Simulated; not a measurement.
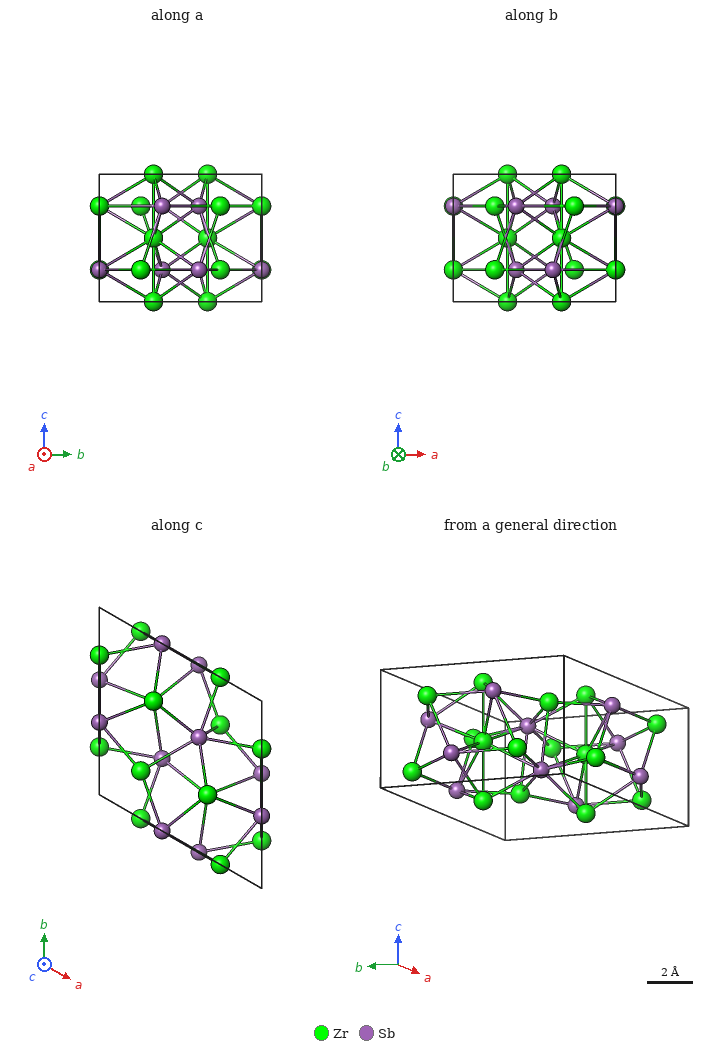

A ball-and-stick rendering, viewed along the a axis, along the b axis, along the c axis and from a general direction. The conventional unit cell is outlined; an atom on or near a face, edge or corner is repeated at each equivalent position.

Formula?

Answer. Zr5Sb3. The cell holds 10 Zr, 6 Sb, counting shared atoms by their share.

Which of the Bravais lattices applies?

Answer. Primitive hexagonal.

Identify the space group.

Answer. P6_3/mcm (No. 193), with Zr on 6g, Zr on 4d and Sb on 6g.

How do the bonded atoms link up through the crystal?

Answer. The bonds build a three-dimensional framework.

Provenance: a structure listed in the Materials Project. Earlier steps of the study may have refined or changed the cell and positions. A calculation with the program used it as input.

Timing: the PBE single point behind this (16 atoms in its input) took 18 s of wall time on one thread of Intel Xeon 6975P-C (Granite Rapids), with a peak memory of 0.83 GiB. The host was shared, so the time is rough. The program was a development build.
